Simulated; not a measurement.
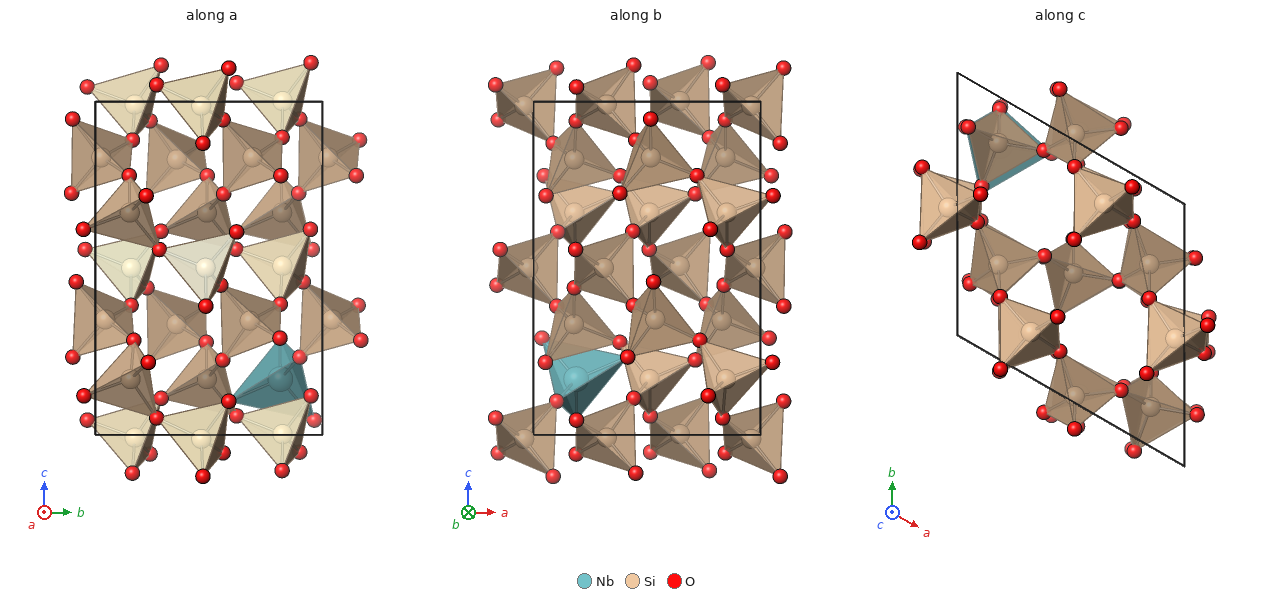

The figure gives a polyhedral picture of the atoms, viewed along the a axis, along the b axis and along the c axis. Atoms at the boundary of the simulation cell (the box) are drawn once for each face, edge or corner they touch. Some neighbours outside the box are added.

The cell is given by a = 8.51 Å, b = 8.51 Å, c = 10.82 Å, α = 90.00°, β = 90.00°, γ = 120.00°.

The composition is NbSi17O36.

**To which lattice type does it belong?**

Base-centred monoclinic.

**Describe the coordination of Si.**

Four O in a distorted tetrahedral arrangement at about 1.6 to 1.7 Å.

**How are the polyhedra built and linked?**

The polyhedra are NbO4 tetrahedra and SiO4 tetrahedra; they share corners.

The initial geometry was a structure as deposited in the Crystallography Open Database, repeated into a supercell with a point defect put in. The atoms were relaxed in a fixed cell with the program, DFT, PBE, plane-wave PAW, scalar-relativistic.

Time and hardware: the run behind this (54 atoms in its input) took 13 min of wall time on one thread of Arm Neoverse V2. The command was `dft run input.yaml --threads 1 --pin off --max-ram 3072MiB --backend cpu --events-out ev --progress --plain --runs-dir out`. The host was shared, and the program was a development build.
